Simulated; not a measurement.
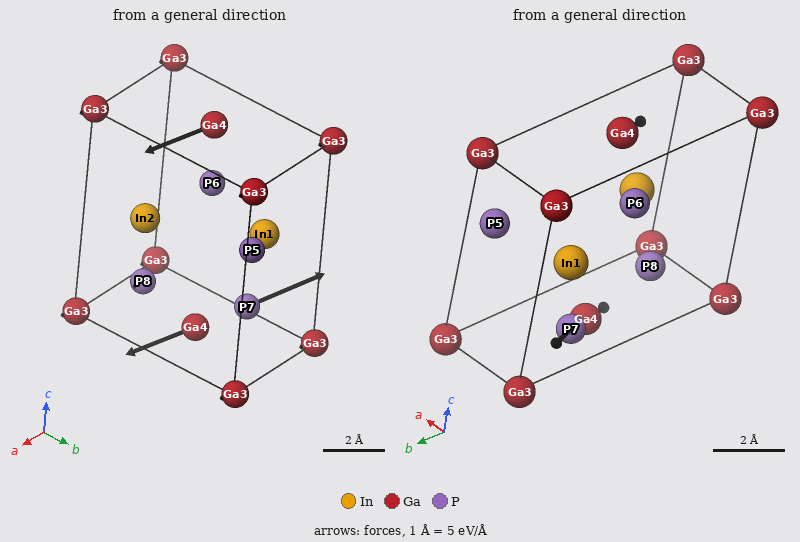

View from two general directions, drawn as a spheres-only model. Atoms at the boundary of the simulation cell (the box) are drawn once for each face, edge or corner they touch. The arrows are the computed forces on the atoms.

System: InGaP₂. The calculation used DFT r2SCAN, scalar-relativistic, plane waves, PAW, with an energy cutoff of 500 eV, Brillouin-zone sampling on an 8×4×8 mesh, Gaussian smearing of 0.05 eV, no spin polarisation.

Do the forces show a relaxed structure?

Answer. No. The atoms still feel forces of up to about 12 eV/Å, far above a usual threshold of 0.01 to 0.03 eV/Å.

Provenance: a structure listed in the Materials Project. The cell was then strained or its atoms displaced on purpose. It was the input of a calculation with the program.

Time and hardware: the r2SCAN single point behind this (8 atoms in its input) took 93 s of wall time on 2 threads of Intel Xeon Platinum 8259CL (Skylake/Cascade Lake), with a peak memory of 1.4 GiB. The host was shared, so the time is rough. The program was a development build.
